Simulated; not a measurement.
## Mending a single-point calculation on InGa3N4

System: InGa3N4 (P3m1, 8 atoms in the cell).
Method of run A: DFT, PBE, plane waves, PAW, Ueff = 4 eV on N f.

The structure derives from a Materials Project entry. Text and figures count atoms from 1; the logs count them from 0 in places.

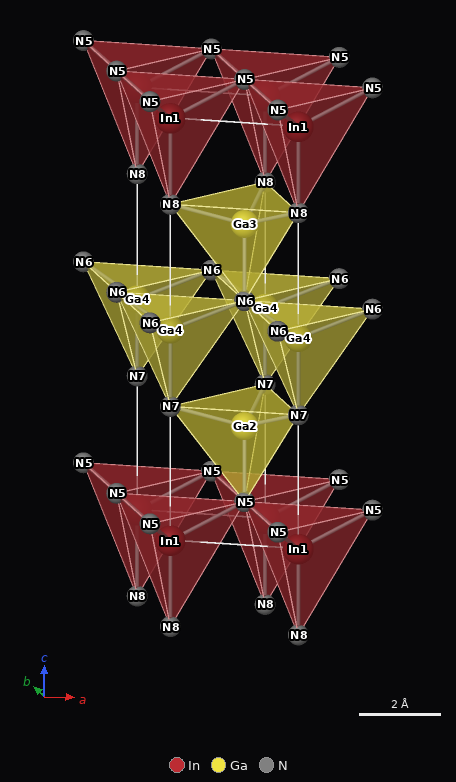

Figure 1. The structure (polyhedral view of the cell of the calculation, seen slightly off an axis; polyhedra are completed across the faces of the cell; atoms are numbered from 1 in the order of the input).

Input file, run A:
```yaml
crystal:
  lattice:
    - [3.3056061984, 0.0, 0.0]
    - [-1.6528030992, 2.8627389427, 0.0]
    - [0.0, 0.0, 10.825164]
  atoms:
    - { symbol: In, position: [0.0, 0.0, 0.998534] }
    - { symbol: Ga, position: [0.66666667, 0.33333333, 0.259491] }
    - { symbol: Ga, position: [0.66666667, 0.33333333, 0.738009] }
    - { symbol: Ga, position: [0.0, 0.0, 0.498224] }
    - { symbol: "N", position: [0.66666667, 0.33333333, 0.079963] }
    - { symbol: "N", position: [0.66666667, 0.33333333, 0.555965] }
    - { symbol: "N", position: [0.0, 0.0, 0.316436] }
    - { symbol: "N", position: [0.0, 0.0, 0.795179] }
basis:
  ecutwfc: 420
kpoints:
  mp_grid: { grid: [12, 12, 4] }
hamiltonian:
  xc: pbe
  hubbard: { sites: [{ species: "N", l: f, u_eff: 4.0 }] }
scf:
  occupations: { method: gaussian, width: 0.02 }
  max_iter: 60
output:
  forces: true
  eigenvalues: true
  stress: true
```

Launched with:
```bash
dft run input.yaml --threads 2 --pin off --max-ram 5120MiB --backend cpu --events-out ev --progress --plain --runs-dir out
```

Hardware: 2 threads of Arm Neoverse V1, 24 GiB of memory available, shared host.

Output (run A):
```
Error: inconsistent input (hamiltonian.hubbard.sites[].l, hamiltonian.hubbard.sites[].shell): the file of N doesn't list 4f, and it can't be added: PBE doesn't bind the shell 4f of the free atom, whose level lies at +1.14 eV. Type an atom or ion with it (hamiltonian.pseudopotentials.projection_atoms), take another file or name another shell
```

Diagnose this run and give a change of the input that cures it.

Answer. The input was spoiled on purpose: a U on a shell that isn't there (`hamiltonian.hubbard`). The program refused the input: “inconsistent input (hamiltonian.hubbard.sites[].l, hamiltonian.hubbard.sites[].shell): the file of N doesn't list 4f, and it can't be added: PBE doesn't bind the shell 4f of the free atom, whose level lies at +1.14 eV …”

A run of the same system that converges differs from this input as follows (lines with − go, lines with + come):
```diff
-  hubbard: { sites: [{ species: "N", l: f, u_eff: 4.0 }] }
-  max_iter: 60
+  populations: true
```

Output, shortened to warnings, some set-up lines, iterations and results (run B):
```
Basis set: ecut = 420 eV, 2041 PW (Γ), exchange–correlation on 48×48×150 points (8 copies of the dense FFT grid, shifted against one another)
Symmetry: 6 space group operations
k-points: 69 of 576 (time reversal used)
Initial density: superposition of atomic densities (neutral atoms: chi_scale 0, normalization atom), corrected by the library's trained network
[...]
SCF iter   1: F=—  HF=-18484.916715 eV  |F-HF|=—  |Δ(HF+E_count)|=         —  Δρ=2.21e-3  dr2=8.09e-3  ethr=1.77e-3  ⟨swp⟩=6.6  Hψ=11369  notcnv=0  defer=2
SCF iter   2: F=—  HF=-18484.915919 eV  |F-HF|=—  |Δ(HF+E_count)|=   7.97e-4  Δρ=8.87e-4  dr2=8.06e-4  ethr=1.12e-5  ⟨swp⟩=2.0  Hψ=5202  notcnv=0  defer=243
SCF iter   3: F=—  HF=-18484.915994 eV  |F-HF|=—  |Δ(HF+E_count)|=   7.49e-5  Δρ=4.31e-4  dr2=2.72e-4  ethr=1.12e-6  ⟨swp⟩=2.2  Hψ=3865  notcnv=0  defer=243
SCF iter   4: F=—  HF=-18484.916059 eV  |F-HF|=—  |Δ(HF+E_count)|=   6.56e-5  Δρ=1.37e-4  dr2=2.46e-5  ethr=3.78e-7  ⟨swp⟩=2.0  Hψ=4999  notcnv=0  defer=243
SCF iter   5: F=—  HF=-18484.916071 eV  |F-HF|=—  |Δ(HF+E_count)|=   1.12e-5  Δρ=6.52e-5  dr2=4.37e-6  ethr=3.42e-8  ⟨swp⟩=2.0  Hψ=5181  notcnv=0  defer=243
SCF iter   6: F=—  HF=-18484.916072 eV  |F-HF|=—  |Δ(HF+E_count)|=   1.59e-6  Δρ=2.43e-5  dr2=6.37e-7  ethr=6.07e-9  ⟨swp⟩=2.0  Hψ=5167  notcnv=0  defer=243
SCF iter   7: F=-18484.916072 eV  HF=-18484.916072 eV  |F-HF|=5.05e-8  |Δ(HF+E_count)|=   1.74e-7  Δρ=8.47e-6  dr2=6.92e-8  ethr=1.39e-10  ⟨swp⟩=9.3  Hψ=13272  notcnv=0
SCF 1 converged in 7 iterations: F = -18484.916072 eV  dr2 = 6.92e-8
SCF converged after 7 iterations
Free energy (F): -18484.916072 eV
Harris-Foulkes:  -18484.916072 eV  (|F-HF|=5.05e-8)
Internal energy: -18484.916072 eV  (E = F + TS)
E sigma→0 (E₀):  -18484.916072 eV
Fermi energy:    9.782822 eV
--- Per-component energies (eV) ---
  E_band       = -46.598516
  E_kinetic    = 1109.973475
  E_local      = -7332.190044  (includes V_loc(G=0)·N_el)
  E_nonlocal   = 1838.250735
  E_hartree    = 3276.424273
  E_xc         = -658.745139
  E_vxc        = -574.322137  (∫ρ·V_xc dr)
  E_paw        = -10647.079003  (= ΣΔE_a)
  E_vpaw       = -1641.159918  (= ΣTr[D̂ρ^β])
  E_aug_tail   = 0.000137  (compensation charges beyond the density's cutoff)
  E_ewald      = -6071.550506
  E_smearing   = -0.000000  (= −TS)
  E_closure    = 0.000000  (closes the sum)
  Σ components = -18484.916072   (vs F -18484.916072, Δ=0.00e0)
--- Forces (eV/Å), atoms counted from 1 ---
  atom   1  In     0.00000000     0.00000000    -0.00843405
  atom   2  Ga     0.00000000    -0.00000000    -0.02395237
  atom   3  Ga     0.00000000    -0.00000000    -0.01214406
  atom   4  Ga     0.00000000     0.00000000     0.05648968
  atom   5  N      0.00000000     0.00000000    -0.06145503
  atom   6  N      0.00000000    -0.00000000    -0.02334901
  atom   7  N      0.00000000     0.00000000     0.02014094
  atom   8  N      0.00000000     0.00000000     0.05272071
  max |Σ_I F_I| component: 1.68e-5 eV/Å
--- Stress (GPa, compression-positive) ---
       -0.223899       0.000000      -0.000000
        0.000000      -0.223899       0.000000
       -0.000000       0.000000       0.090982
  P = ⅓ Tr σ = -0.1189 GPa (-1.189 kbar)
--- Löwdin populations: 8 sites ---
  site symbol       q [e]
     0     In     12.0953
     1     Ga     12.2344
     2     Ga     12.2670
     3     Ga     12.2437
     4      N      5.8342
     5      N      5.7200
     6      N      5.7192
     7      N      5.7363
  spilling = 0.002081 (of n_electrons = 72.000000)
```

The two runs side by side:

| quantity | run A | run B |
| --- | --- | --- |
| outcome | refused | converged |
| free energy per atom (eV) | – | −2310.6145 |
| gap on the mesh (eV) | – | 0.59 |
| pressure (GPa) | – | −0.12 |
| volume per atom (Å³) | – | 12.80 |
| largest force (eV/Å) | – | 0.061 |
| SCF iterations | – | 7 |
| irreducible k-points | – | 69 |
| plane waves at Γ | – | 2041 |
